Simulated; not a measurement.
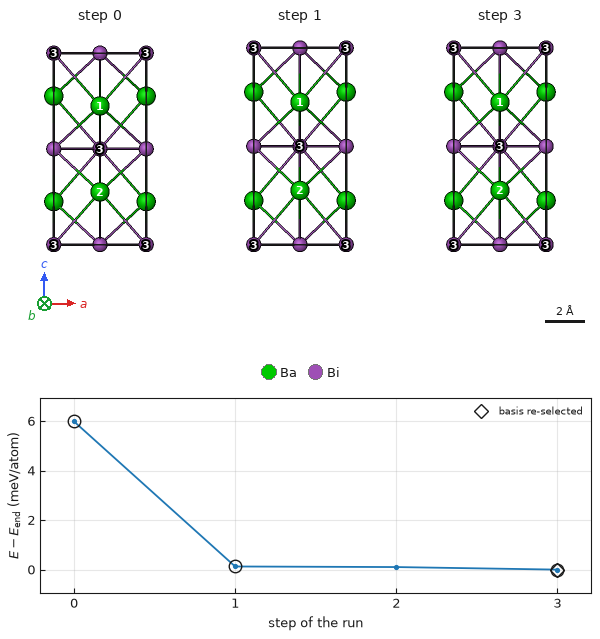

Frames of a relaxation of a crystal of Ba$_{2}$Bi$_{3}$ (set up in Immm), marked on the history of the run. A ball-and-stick model of the conventional cell (2 times the calculation's cell), seen along the b axis. Lengths and directions refer to the drawn axes.

Theory: DFT r2SCAN, scalar-relativistic, plane waves, PAW.

Input file:
```yaml
crystal:
  lattice:
    - [-2.4093, 3.9945, 4.991]
    - [2.4093, -3.9945, 4.991]
    - [2.4093, 3.9945, -4.991]
  atoms:
    - { symbol: Ba, position: [0.7245, 0.2245, 0.5] }
    - { symbol: Ba, position: [0.2755, 0.7755, 0.5] }
    - { symbol: Bi, position: [0.0, 0.0, 0.0] }
    - { symbol: Bi, position: [0.7032, 0.5, 0.2032] }
    - { symbol: Bi, position: [0.2968, 0.5, 0.7968] }
basis:
  ecutwfc: 500
kpoints:
  mp_grid: { grid: [10, 10, 10] }
hamiltonian:
  xc: r2scan
scf:
  occupations: { method: gaussian, width: 0.1 }
output:
  forces: true
  stress: true
  eigenvalues: true
relax:
  adjacent_minimum: "off"
  f_tol: 0.005
  max_steps: 80
  cell: { stress_tol: 0.05 }
```

Run as
```bash
dft run input.yaml --threads 1 --pin off --max-ram 2560MiB --backend cpu --events-out ev --progress --plain --runs-dir out
```

### What happens along the run?

The energy falls by 6.0 meV per atom in 2 accepted moves (3 points after the start). Largest force component: 0.041 eV/Å at the start, 0.0026 eV/Å at the end. The pressure goes from 0.86 to 0.00 GPa. At 1 point the geometry stayed and the basis and grid were re-selected for the new cell (energy shift of 0.1 meV per atom at most each time). The largest moves relative to the cell, 0.006 Å, are those of Bi4 and Bi5. Bi4 goes along +b. By element the largest moves are Bi 0.006 Å, Ba 0.004 Å. The drawn cell changes as follows: a 4.819 → 4.814 Å (−0.1 %), b 7.989 → 7.976 Å (−0.2 %), c 9.982 → 10.251 Å (+2.7 %); the volume changes by +2.4 %. Some distances before and after: Ba1–Bi3 3.656 → 3.714 Å, Ba1–Bi4 3.631 → 3.684 Å, Ba1–Bi4 (another image) 3.669 → 3.704 Å, Ba1–Bi3 (another image) 4.580 → 4.602 Å. The space group stays Immm (No. 71). Energy changes below include the shifts from bases selected anew. From step 0 to 1: volume +2.4 %, energy −5.9 meV per atom. From step 1 to 3: energy −0.1 meV per atom.

```csv
step,"E − E(0), meV/atom","largest force component, eV/Å","pressure, GPa","volume, Å³/atom",note
0,0.00,0.0405,0.86,38.427,
1,-5.85,0.0154,0.01,39.349,
2,-5.88,0.0025,0.00,39.361,
3,-5.98,0.0026,0.00,39.361,"same geometry, new basis"
```

Run time: a run of the r2SCAN cell relaxation behind this (5 atoms in its input) took 13 min of wall time on one thread of Arm Neoverse V1, with a peak memory of 1.7 GiB. The host was shared, so the time is rough. The program was a development build.
